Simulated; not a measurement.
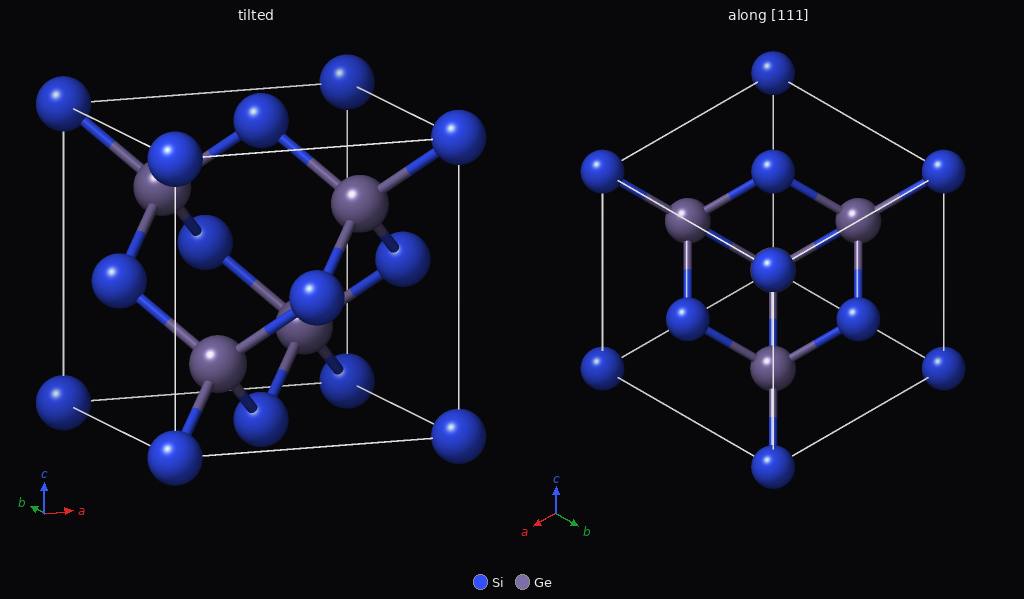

The structure above is drawn in ball-and-stick style and viewed slightly off an axis and along [111]. Atoms at the boundary of the conventional unit cell (the box) are drawn once for each face, edge or corner they touch.

The structure is one of SiGe. Space group: F-43m (No. 216). Lattice: face-centred cubic. Among the common structure types it is zinc blende (sphalerite type). It has 8 atoms to the cell (4 Si, 4 Ge). The Si atoms are each bonded to four Ge in a tetrahedral arrangement. Each Ge atom is coordinated by four Si in a tetrahedral arrangement. The bonds build a three-dimensional framework.

The initial geometry was a structure listed in the Materials Project. Earlier steps of the study may have refined or changed the cell and positions. It was the input of a calculation with the program.

The PBE single point behind this (54 atoms in its input) took 13 s of wall time on 4 threads of Arm Neoverse V1, with a peak memory of 1.3 GiB. The host was shared with other jobs. The program was a development build.
